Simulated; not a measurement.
# Geometry relaxation of Si24C23O (part 4 of 4)

Si24C23O (defect cell, 48 atoms in the cell); DFT PBE, scalar-relativistic, plane waves, PAW, spin-polarised; cutoff 420 eV, 2×2×2 k-mesh, Gaussian smearing of 0.05 eV, collinear spins. The structure derives from an entry of the Crystallography Open Database.

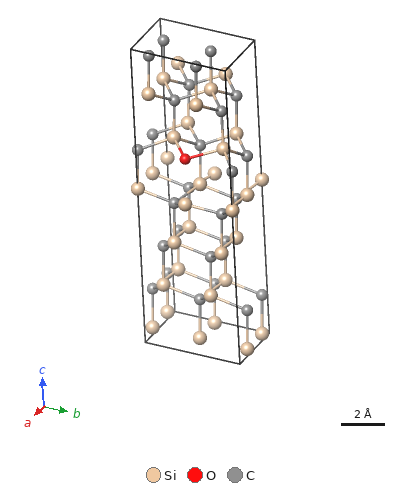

*The geometry at step 4 of the log (ball-and-stick view of the cell of the calculation, seen slightly off an axis).*

### Output, continued
```
--- Relaxed structure (5 steps of the walk, 5 accepted, 0 SCFs on fresh bases) ---
  F+E_penalty+E_count = -21604.72668162 eV   max|allowed force component| = 2.355e-2 eV/Å
  atoms:
    - { symbol: Si, position: [0.9890937521256323, 0.16462715004941686, 0.858684197734376] }
    - { symbol: Si, position: [0.4881860554423812, 0.1665440322250439, 0.8585854681640356] }
    - { symbol: Si, position: [0.9889223266091249, 0.6682060955161845, 0.8585100800918085] }
    - { symbol: Si, position: [0.48586407146975114, 0.6682106823742974, 0.8585142033637178] }
    - { symbol: Si, position: [0.9062513141251642, 0.8330499147889939, 0.35583829683458656] }
    - { symbol: Si, position: [0.4056954685458346, 0.8335046211856583, 0.356355898432318] }
    - { symbol: Si, position: [0.9063484900886319, 0.3335121276771048, 0.35574976717950274] }
    - { symbol: Si, position: [0.40573219687929063, 0.33355344857712527, 0.3557192175099398] }
    - { symbol: Si, position: [0.9962481365539462, 0.5001507848644381, 0.5085839738716341] }
    - { symbol: Si, position: [0.4881195015615626, 0.5018215146787577, 0.5232299495212982] }
    - { symbol: Si, position: [0.990479206061595, -0.0005686755642567898, 0.5232550827686616] }
    - { symbol: Si, position: [0.48809369523188895, -0.0005876020961196585, 0.5232822978559424] }
    - { symbol: Si, position: [0.7384793005039164, 0.4998609058239811, 0.024639374054723082] }
    - { symbol: Si, position: [0.23888437299970045, 0.4995106137923859, 0.024152703952990722] }
    - { symbol: Si, position: [0.7384708827464672, 1.0000944002231342, 0.02401062583575767] }
    - { symbol: Si, position: [0.23886976408200714, 1.0001050360753996, 0.024004868641422865] }
    - { symbol: Si, position: [0.7277445170457213, 0.8507782937587435, 0.6950224528167043] }
    - { symbol: Si, position: [0.2371611621617709, 0.83323855196552, 0.6936798445118274] }
    - { symbol: Si, position: [0.7278046710014303, 0.325132865281335, 0.6950010859167558] }
    - { symbol: Si, position: [0.2534248799173614, 0.32509688451461805, 0.6950117369163806] }
    - { symbol: Si, position: [0.8222452024609908, 0.16629565910873514, 0.1905990038101214] }
    - { symbol: Si, position: [0.3221944056975323, 0.16638246225289735, 0.19064510148025285] }
    - { symbol: Si, position: [0.8221120005893866, 0.6664467777950269, 0.19078265568132924] }
    - { symbol: Si, position: [0.3220601941111371, 0.6664360161605578, 0.19076686820788988] }
    - { symbol: O, position: [0.9232815315232328, 0.49986103376118907, 0.6547715678617583] }
    - { symbol: C, position: [0.42477558308297253, 0.5025888749644343, 0.6491198921750462] }
    - { symbol: C, position: [0.9284465048833146, 0.9990841716254124, 0.6491625100947993] }
    - { symbol: C, position: [0.42456846796932823, 0.9990811929746221, 0.649181943465059] }
    - { symbol: C, position: [0.6759958120002446, 0.4995697992534259, 0.14985275064148182] }
    - { symbol: C, position: [0.17607497608414907, 0.49965481054519095, 0.14956974954516258] }
    - { symbol: C, position: [0.6762024813500043, -0.00041398378132044555, 0.1495069876610006] }
    - { symbol: C, position: [0.17610098962497955, -0.00039979742245784184, 0.14950215295286542] }
    - { symbol: C, position: [0.9258175096385974, 0.16714270070651294, 0.9826521298514468] }
    - { symbol: C, position: [0.42616345769607755, 0.1666347560336468, 0.9824932520832361] }
    - { symbol: C, position: [0.9259217765345198, 0.6664563910728055, 0.9826267440029288] }
    - { symbol: C, position: [0.4264376732894118, 0.6664539442704182, 0.9826318811211124] }
    - { symbol: C, position: [0.8411116593268495, 0.8356704472850527, 0.4833397026113738] }
    - { symbol: C, position: [0.3427073686505493, 0.8335118829468511, 0.4823800358130524] }
    - { symbol: C, position: [0.8411274962637045, 0.3323448314366221, 0.4832501872420854] }
    - { symbol: C, position: [0.3445698150559065, 0.3323270766374137, 0.4832379678376112] }
    - { symbol: C, position: [0.6767684817544087, 0.8315750653088887, 0.8164050675962946] }
    - { symbol: C, position: [0.17563253631909959, 0.8336598726169122, 0.8165766963067858] }
    - { symbol: C, position: [0.6766260892594873, 0.3347467413377878, 0.8164697519427314] }
    - { symbol: C, position: [0.17366603107177503, 0.33474596095700204, 0.816478755971696] }
    - { symbol: C, position: [0.7592607535921917, 0.16648005608630834, 0.31634731555541573] }
    - { symbol: C, position: [0.25946923151876, 0.166365453116903, 0.31605958833656594] }
    - { symbol: C, position: [0.7589379711228412, 0.6669031534042843, 0.31616671386517015] }
    - { symbol: C, position: [0.2593452406753711, 0.6668971247331174, 0.3161517015113415] }
--- Löwdin populations: 48 sites ---
  site symbol       q [e]    m [muB]
     0     Si      2.9489    -0.0254
     1     Si      2.9487    -0.0226
     2     Si      2.9499    -0.0241
     3     Si      2.9500    -0.0241
     4     Si      2.9504     0.0226
     5     Si      2.9528     0.0209
     6     Si      2.9504     0.0227
     7     Si      2.9503     0.0228
     8     Si      2.9249     0.0176
     9     Si      2.9352     0.0225
    10     Si      2.9360     0.0227
    11     Si      2.9359     0.0227
    12     Si      2.9414    -0.0114
    13     Si      2.9425    -0.0119
    14     Si      2.9413    -0.0118
    15     Si      2.9413    -0.0118
    16     Si      2.8838    -0.0113
    17     Si      2.9311    -0.0156
    18     Si      2.8835    -0.0111
    19     Si      2.8836    -0.0110
    20     Si      2.9286     0.0060
    21     Si      2.9252     0.0074
    22     Si      2.9249     0.0062
    23     Si      2.9249     0.0062
    24      O      6.6635     0.0008
    25      C      4.9891    -0.0060
    26      C      4.9916    -0.0024
    27      C      4.9916    -0.0025
    28      C      4.9972     0.0044
    29      C      4.9986    -0.0038
    30      C      4.9975     0.0021
    31      C      4.9976     0.0022
    32      C      4.9934    -0.0097
    33      C      4.9843     0.0041
    34      C      4.9961    -0.0050
    35      C      4.9961    -0.0050
    36      C      4.9915     0.0097
    37      C      5.0053    -0.0058
    38      C      4.9911     0.0095
    39      C      4.9912     0.0098
    40      C      4.9951    -0.0123
    41      C      4.9943     0.0066
    42      C      4.9969    -0.0066
    43      C      4.9969    -0.0066
    44      C      4.9934    -0.0073
    45      C      4.9867     0.0078
    46      C      4.9885     0.0075
    47      C      4.9884     0.0072
  spilling = 0.010819 (of n_electrons = 194.000000)
settings of this run that can trade accuracy for cost: output.eigenvalues: false. Do not mix this run's numbers with those of runs without the same settings; the input reference describes each key
```

### Trajectory as extended XYZ (Å, eV, eV/Å), 4 of the 5 frames kept, from step=1 to step=5
```
48
Lattice="-6.1556 0.0000 0.0000 -3.0778 -5.3350 0.0000 -3.0778 0.0000 15.1219" Properties=species:S:1:pos:R:3:forces:R:3 step=1 energy=-21603.41438
Si   -9.2334   -0.8925   12.9746   -0.2140   0.8815   0.0028
Si   -6.1556   -0.8925   12.9746   -0.5874   0.0252  -0.2854
Si  -10.7723   -3.5600   12.9746   -0.2831   0.0239   0.1171
Si   -7.6945   -3.5600   12.9746   -0.0718   0.3704  -0.2812
Si   -9.2334   -4.4425    5.4136   -0.0966  -0.0373  -1.2317
Si   -6.1556   -4.4425    5.4136    0.0835  -0.4084  -0.6812
Si   -7.6945   -1.7750    5.4136   -0.3263  -0.7613  -0.2035
Si   -4.6167   -1.7750    5.4136    0.1973  -0.8340  -0.7302
Si   -9.2270   -2.6574    7.8717   -0.9996  -0.7761  -2.5234
Si   -6.1556   -2.6712    7.9254   -0.4966  -0.8255  -0.4400
Si   -7.6945   -0.0037    7.9254   -0.0282  -0.3922  -0.7048
Si   -4.6167   -0.0037    7.9254   -0.2792  -0.3511  -0.4259
Si   -6.1556   -2.6638    0.3644   -0.0138   0.4741   0.1063
Si   -3.0778   -2.6638    0.3644    0.0138   0.4310   0.0519
Si   -7.6945   -5.3313    0.3644   -0.0397   0.4531   0.0141
Si   -4.6167   -5.3313    0.3644    0.0442   0.4377  -0.0351
Si   -9.2237   -4.4620   10.4494   -0.5394  -2.3568   1.7840
Si   -6.1556   -4.4585   10.4529    0.2328   0.8637   0.6970
Si   -7.7167   -1.8155   10.4050    2.2315   1.9788   1.9574
Si   -4.6424   -1.7607   10.4871   -1.9794   1.4651   1.1534
Si   -6.1556   -0.8765    2.8919    0.0079  -0.6731  -0.0381
Si   -3.0778   -0.8765    2.8919   -0.0303  -0.6200   0.1437
Si   -7.6945   -3.5440    2.8919    0.0485  -0.6792   0.1770
Si   -4.6167   -3.5440    2.8919   -0.0522  -0.6507   0.2404
O    -9.2454   -2.6193    9.8509   -0.2059  -0.3054  -0.4277
C    -6.1547   -2.6141    9.7852    0.1063  -1.5040   0.4840
C   -10.7860   -5.3530    9.7945    0.0589   0.4362   0.1744
C    -7.6945   -5.3137    9.8338    0.2942  -0.2321  -0.6143
C    -6.1556   -2.6888    2.2728   -0.0137   0.6449  -0.2283
C    -3.0778   -2.6888    2.2728    0.0087   0.6181  -0.2627
C    -4.6167   -0.0213    2.2728   -0.0245   0.5934  -0.1995
C    -1.5389   -0.0213    2.2728    0.0123   0.5773  -0.2478
C    -9.2334   -0.8536   14.8452    0.0576  -0.6643   0.2811
C    -6.1556   -0.8536   14.8452   -0.0985  -0.6664   0.2332
C   -10.7723   -3.5211   14.8452    0.0242  -0.5719   0.3505
C    -7.6945   -3.5211   14.8452   -0.0163  -0.5029   0.3085
C    -9.2430   -4.4583    7.2464    0.2001   0.2081   2.3110
C    -6.1556   -4.4814    7.2842   -0.1013   0.4291   0.6836
C    -7.7104   -1.8287    7.3385    0.3118   1.0728  -0.0277
C    -4.6714   -1.8262    7.2851    1.4449   1.0112   1.0838
C    -9.2492   -4.4626   12.3712    0.3708   0.8259  -1.2515
C    -6.1556   -4.4227   12.3516   -0.0942  -0.4526  -0.5351
C    -7.7336   -1.7461   12.3024    0.3263  -1.1459  -0.3567
C    -4.6277   -1.7686   12.3759    0.5490  -0.4853  -1.0925
C    -6.1556   -0.9123    4.7906   -0.0092   0.5252   0.3193
C    -3.0778   -0.9123    4.7906   -0.0155   0.5297   0.1560
C    -7.6945   -3.5798    4.7906    0.0226   0.5148   0.0304
C    -4.6167   -3.5798    4.7906   -0.0304   0.5053  -0.0385
48
Lattice="-6.1556 0.0000 0.0000 -3.0778 -5.3350 0.0000 -3.0778 0.0000 15.1219" Properties=species:S:1:pos:R:3:forces:R:3 step=2 energy=-21604.33165
Si   -9.2339   -0.8931   12.9806   -0.1622   0.5445   0.0403
Si   -6.1564   -0.8894   12.9593   -0.3957  -0.1640   0.2329
Si  -10.7813   -3.5640   12.9846   -0.2291   0.0541   0.0693
Si   -7.6900   -3.5719   12.9898    0.0146   0.3030  -0.1268
Si   -9.2408   -4.4297    5.4141   -0.0001  -0.2536  -0.9183
Si   -6.1585   -4.4368    5.3933   -0.0002  -0.2938  -0.3391
Si   -7.7063   -1.7785    5.3938   -0.0246  -0.3391  -0.0716
Si   -4.6156   -1.7804    5.4037   -0.0167  -0.3385  -0.5063
Si   -9.2214   -2.6465    7.8088   -0.6538  -0.4393  -1.3230
Si   -6.1517   -2.6485    7.9141   -0.3236  -0.5652  -0.3450
Si   -7.7063    0.0178    7.9166    0.0556  -0.2932  -0.4682
Si   -4.6068    0.0198    7.9135   -0.1961  -0.2886  -0.3051
Si   -6.1617   -2.6861    0.3740    0.0079   0.3267   0.0959
Si   -3.0827   -2.6844    0.3664   -0.0143   0.3571  -0.0049
Si   -7.7001   -5.3565    0.3640    0.0303   0.3008  -0.0052
Si   -4.6248   -5.3592    0.3604   -0.0243   0.3233   0.0262
Si   -9.2160   -4.4992   10.4809   -0.5016  -1.0264   0.9610
Si   -6.1489   -4.4383   10.4807    0.1536   0.5453   0.3560
Si   -7.6634   -1.7581   10.4544    1.0137   0.9856   1.0429
Si   -4.6694   -1.7266   10.4859   -0.8737   0.5885   0.7239
Si   -6.1633   -0.8934    2.8971    0.0142  -0.3797  -0.0358
Si   -3.0860   -0.8939    2.8887   -0.0021  -0.3887   0.0278
Si   -7.7015   -3.5645    2.8886   -0.0080  -0.3876   0.0550
Si   -4.6237   -3.5642    2.8876    0.0120  -0.3762   0.0526
O    -9.2160   -2.6027    9.8519   -0.1830  -0.3502  -0.2361
C    -6.1516   -2.6375    9.7912    0.0693  -0.6569   0.3893
C   -10.7863   -5.3158    9.7950    0.2583   0.0652   0.3397
C    -7.6727   -5.2965    9.8142   -0.0614  -0.2715  -0.1815
C    -6.1630   -2.6926    2.2749    0.0002   0.3812  -0.0995
C    -3.0844   -2.6946    2.2683    0.0015   0.4041  -0.1280
C    -4.6259   -0.0296    2.2680    0.0202   0.3954  -0.1039
C    -1.5456   -0.0304    2.2650   -0.0123   0.3890  -0.0642
C    -9.2382   -0.8918   14.8552   -0.0034  -0.3796   0.0651
C    -6.1645   -0.8903   14.8388    0.0260  -0.3228   0.1642
C   -10.7767   -3.5549   14.8606    0.0338  -0.3270   0.0588
C    -7.7007   -3.5552   14.8635   -0.0254  -0.3443   0.0454
C    -9.2404   -4.4507    7.2784    0.1356   0.3956   1.3344
C    -6.1574   -4.4447    7.2766   -0.0153   0.2912   0.4810
C    -7.6988   -1.7848    7.3174    0.1413   0.5342   0.1214
C    -4.6455   -1.7832    7.2945    0.8877   0.4549   0.7301
C    -9.2448   -4.4430   12.3647    0.2295   0.3450  -0.9344
C    -6.1578   -4.4362   12.3589   -0.0078  -0.3002  -0.3720
C    -7.7269   -1.7762   12.3310    0.3309  -0.4707  -0.4862
C    -4.6190   -1.7786   12.3545    0.3089  -0.2355  -0.6996
C    -6.1597   -0.8973    4.8019   -0.0296   0.2797   0.0859
C    -3.0854   -0.8992    4.7853    0.0242   0.2912   0.0712
C    -7.7014   -3.5717    4.7830    0.0013   0.3331   0.0860
C    -4.6207   -3.5694    4.7807   -0.0060   0.3041   0.1015
48
Lattice="-6.1556 0.0000 0.0000 -3.0778 -5.3350 0.0000 -3.0778 0.0000 15.1219" Properties=species:S:1:pos:R:3:forces:R:3 step=4 energy=-21604.72377
Si   -9.2365   -0.8758   12.9849   -0.0037  -0.0528   0.0025
Si   -6.1585   -0.8885   12.9802   -0.0006   0.0198   0.0106
Si  -10.7873   -3.5649   12.9840    0.0531   0.0242  -0.0131
Si   -7.6859   -3.5647   12.9844   -0.0553   0.0149  -0.0157
Si   -9.2395   -4.4408    5.3829    0.0122  -0.1010  -0.0226
Si   -6.1601   -4.4462    5.3864   -0.0144  -0.0236   0.0494
Si   -7.7043   -1.7820    5.3839    0.0626   0.0550  -0.0759
Si   -4.6180   -1.7827    5.3812   -0.0630   0.0680  -0.0405
Si   -9.2404   -2.6691    7.6801    0.0207  -0.0217   0.1400
Si   -6.1621   -2.6764    7.9141    0.0098  -0.0516  -0.0162
Si   -7.7059    0.0004    7.9153   -0.0388   0.0465  -0.0268
Si   -4.6152    0.0015    7.9172    0.0331   0.0369  -0.0535
Si   -6.1595   -2.6664    0.3735    0.0004  -0.0070  -0.0044
Si   -3.0815   -2.6642    0.3644   -0.0010  -0.0025   0.0138
Si   -7.6972   -5.3357    0.3619    0.0076  -0.0070   0.0111
Si   -4.6217   -5.3360    0.3616   -0.0084  -0.0058   0.0133
Si   -9.2362   -4.5371   10.5104    0.0141   0.0269  -0.0346
Si   -6.1567   -4.4429   10.4912   -0.0230  -0.0072  -0.0267
Si   -7.6190   -1.7327   10.5098   -0.0051  -0.0230  -0.0492
Si   -4.6970   -1.7329   10.5081    0.0014  -0.0165  -0.0195
Si   -6.1605   -0.8879    2.8827   -0.0020   0.0036   0.0273
Si   -3.0830   -0.8880    2.8829    0.0035  -0.0117   0.0006
Si   -7.6992   -3.5576    2.8848   -0.0112   0.0261  -0.0058
Si   -4.6217   -3.5575    2.8841    0.0125   0.0231  -0.0090
O    -9.2353   -2.6662    9.8934   -0.0115   0.0069   0.0644
C    -6.1588   -2.6797    9.8161    0.0082   0.0048   0.0212
C   -10.7867   -5.3282    9.8173   -0.0063  -0.0124   0.0198
C    -7.6840   -5.3274    9.8178   -0.0107  -0.0175   0.0303
C    -6.1606   -2.6655    2.2667    0.0026  -0.0145  -0.0021
C    -3.0823   -2.6660    2.2615   -0.0029  -0.0118   0.0019
C    -4.6220    0.0009    2.2603    0.0014   0.0015  -0.0020
C    -1.5435    0.0005    2.2599    0.0013   0.0053   0.0022
C    -9.2369   -0.8923   14.8587   -0.0038   0.0103   0.0076
C    -6.1596   -0.8890   14.8547    0.0035   0.0028   0.0040
C   -10.7741   -3.5554   14.8601   -0.0071   0.0033  -0.0039
C    -7.7000   -3.5554   14.8604    0.0048   0.0029  -0.0062
C    -9.2388   -4.4593    7.3127    0.0024  -0.0296  -0.0544
C    -6.1610   -4.4478    7.2944    0.0047   0.0049   0.0145
C    -7.6911   -1.7747    7.3110    0.0406   0.0209  -0.0394
C    -4.6330   -1.7739    7.3102   -0.0412   0.0248  -0.0425
C    -9.2367   -4.4320   12.3448    0.0016  -0.0677   0.0333
C    -6.1589   -4.4470   12.3498    0.0044   0.0095  -0.0214
C    -7.7089   -1.7867   12.3443    0.0408   0.0298   0.0507
C    -4.6084   -1.7866   12.3440   -0.0423   0.0253   0.0365
C    -6.1611   -0.8881    4.7869   -0.0041  -0.0123  -0.0061
C    -3.0833   -0.8879    4.7797    0.0060  -0.0103   0.0065
C    -7.6990   -3.5585    4.7806    0.0058   0.0069   0.0149
C    -4.6229   -3.5584    4.7796   -0.0026   0.0026   0.0143
48
Lattice="-6.1556 0.0000 0.0000 -3.0778 -5.3350 0.0000 -3.0778 0.0000 15.1219" Properties=species:S:1:pos:R:3:forces:R:3 step=5 energy=-21604.72668
Si   -9.2380   -0.8783   12.9849    0.0006   0.0149   0.0206
Si   -6.1602   -0.8885   12.9834   -0.0006  -0.0047   0.0152
Si  -10.7863   -3.5649   12.9823   -0.0153  -0.0039   0.0222
Si   -7.6897   -3.5649   12.9824    0.0165  -0.0031   0.0209
Si   -9.2377   -4.4443    5.3810    0.0032   0.0231  -0.0015
Si   -6.1595   -4.4467    5.3888   -0.0051  -0.0048  -0.0220
Si   -7.7005   -1.7793    5.3796   -0.0230  -0.0130  -0.0112
Si   -4.6190   -1.7795    5.3792    0.0235  -0.0089  -0.0051
Si   -9.2372   -2.6683    7.6908   -0.0037  -0.0068  -0.0184
Si   -6.1596   -2.6772    7.9122    0.0011   0.0179   0.0023
Si   -7.7057    0.0030    7.9126    0.0190  -0.0064  -0.0007
Si   -4.6133    0.0031    7.9130   -0.0200  -0.0091  -0.0041
Si   -6.1601   -2.6668    0.3726    0.0010   0.0012   0.0103
Si   -3.0822   -2.6649    0.3652   -0.0001  -0.0040   0.0019
Si   -7.6977   -5.3355    0.3631   -0.0045   0.0025   0.0120
Si   -4.6224   -5.3356    0.3630    0.0058   0.0029   0.0130
Si   -9.2374   -4.5389   10.5101   -0.0015  -0.0104  -0.0215
Si   -6.1594   -4.4453   10.4898   -0.0025  -0.0027  -0.0219
Si   -7.6198   -1.7346   10.5097    0.0176   0.0089  -0.0180
Si   -4.6997   -1.7344   10.5099   -0.0164   0.0078  -0.0171
Si   -6.1599   -0.8872    2.8822   -0.0005  -0.0005  -0.0142
Si   -3.0822   -0.8877    2.8829    0.0013   0.0137   0.0130
Si   -7.6990   -3.5555    2.8850    0.0121  -0.0056   0.0135
Si   -4.6208   -3.5554    2.8848   -0.0121  -0.0067   0.0141
O    -9.2371   -2.6668    9.9014   -0.0017  -0.0025   0.0059
C    -6.1595   -2.6813    9.8159   -0.0022  -0.0098   0.0089
C   -10.7881   -5.3301    9.8166   -0.0088  -0.0001   0.0097
C    -7.6865   -5.3301    9.8169    0.0092   0.0013   0.0074
C    -6.1600   -2.6652    2.2661    0.0004   0.0029  -0.0072
C    -3.0820   -2.6657    2.2618   -0.0008   0.0008  -0.0084
C    -4.6213    0.0022    2.2608   -0.0018  -0.0020  -0.0074
C    -1.5429    0.0021    2.2608    0.0012  -0.0012  -0.0067
C    -9.2378   -0.8917   14.8596   -0.0010  -0.0027  -0.0096
C    -6.1601   -0.8890   14.8572   -0.0002  -0.0003  -0.0081
C   -10.7752   -3.5555   14.8592    0.0022  -0.0011  -0.0067
C    -7.7005   -3.5555   14.8593   -0.0031  -0.0012  -0.0072
C    -9.2372   -4.4583    7.3090   -0.0027   0.0006   0.0118
C    -6.1596   -4.4468    7.2945    0.0022   0.0031   0.0091
C    -7.6879   -1.7731    7.3077    0.0016   0.0019   0.0071
C    -4.6312   -1.7730    7.3075   -0.0005  -0.0007   0.0091
C    -9.2381   -4.4365   12.3456    0.0023   0.0029  -0.0001
C    -6.1602   -4.4476   12.3482    0.0016   0.0001   0.0072
C    -7.7083   -1.7859   12.3466   -0.0016   0.0006  -0.0038
C    -4.6123   -1.7859   12.3467    0.0059   0.0012  -0.0039
C    -6.1598   -0.8882    4.7838   -0.0010  -0.0014  -0.0011
C    -3.0820   -0.8876    4.7794    0.0012  -0.0014  -0.0036
C    -7.6974   -3.5579    4.7810   -0.0007   0.0037  -0.0025
C    -4.6221   -3.5579    4.7808    0.0017   0.0028  -0.0030
```

The run behind this (48 atoms in its input) needed 7.5 min of wall time on 4 threads of Arm Neoverse N1, with a peak memory of 2.4 GiB. Launch command: `dft run input.yaml --threads 4 --pin off --max-ram 10240MiB --backend cpu --events-out ev --progress --plain --runs-dir out`. The host was shared, and the program was a development build.
